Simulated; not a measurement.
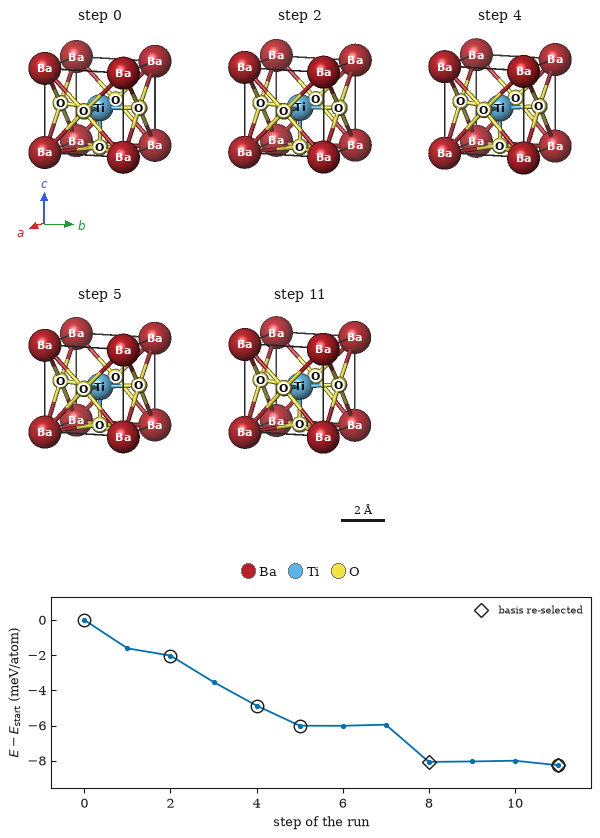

Frames of a relaxation of a crystal of BaTiO$_{3}$ (set up in P4mm), marked on the history of the run. A ball-and-stick model of the cell of the calculation, seen slightly off an axis.

The run lets cell and atoms move.

The calculation used Kohn-Sham DFT of a periodic cell, PBE, built-in PAW.

The input:
```yaml
crystal:
  lattice:
    - [3.9998, 0.0, 0.0]
    - [0.0, 3.9998, 0.0]
    - [0.0, 0.0, 4.018]
  atoms:
    - { symbol: Ba, position: [0.0, 0.0, 0.0] }
    - { symbol: Ti, position: [0.5, 0.5, 0.49] }
    - { symbol: O, position: [0.0, 0.5, 0.517] }
    - { symbol: O, position: [0.5, 0.0, 0.517] }
    - { symbol: O, position: [0.5, 0.5, 0.019] }
hamiltonian:
  xc: pbe
  pseudopotentials: { kind: paw }
kpoints:
  mp_grid: { grid: [7, 7, 7] }
scf:
  occupations: { method: fermi_dirac, width: 0.05 }
output:
  forces: true
  stress: true
  eigenvalues: true
relax:
  f_tol: 0.01
  max_steps: 40
  cell: { stress_tol: 0.05 }
```

Run as
```bash
dft run input.yaml --threads 2 --pin off --max-ram 5632MiB --backend cpu --events-out ev --progress --plain --runs-dir out
```

> What happens along the run?

The energy falls by 8.3 meV per atom in 9 accepted moves (11 points after the start). The largest force component goes from 0.31 to 0.00072 eV/Å. Pressure: 2.43 GPa at the start and 0.01 GPa at the end. The SCF was repeated twice at an unchanged geometry on a basis and grid sized afresh for the cell, which shifted the energy by 2.1 meV per atom at most. An O atom moves most relative to the cell: 0.091 Å along +c. Largest moves by element: O 0.091 Å, Ti 0.074 Å, Ba 0.044 Å. The drawn cell changes as follows: a = b 4.000 → 3.986 Å (−0.3 %), c 4.018 → 4.198 Å (+4.5 %); the volume changes by +3.8 %. Near-neighbour distances that change, for instance: O–Ti 2.126 → 2.386 Å, Ba–O 2.884 → 2.989 Å, O–Ti 1.892 → 1.812 Å, Ba–Ti 3.493 → 3.558 Å. Among the angles between lasting bonds that change: Ba–O–Ba 176.9° → 171.3°, Ti–O–Ti 173.8° → 168.5°, O–Ti–O 173.8° → 168.5°. The space group stays P4mm (No. 99). Cost: 22 s on 2 threads of Intel(R) Xeon(R) 6975P-C (Granite Rapids), with other jobs on the host, peak memory 0.45 GiB. Energy changes below include the shifts from bases selected anew. From step 0 to 2: an O atom moves most (0.02 Å), volume +1.7 %, energy −2.0 meV per atom. From step 2 to 4: the Ti atom moves most (0.07 Å), volume +1.8 %, energy −2.8 meV per atom. From step 4 to 5: volume −0.7 %, energy −1.1 meV per atom. From step 5 to 11: an O atom moves most (0.02 Å), volume +0.9 %, energy −2.2 meV per atom.
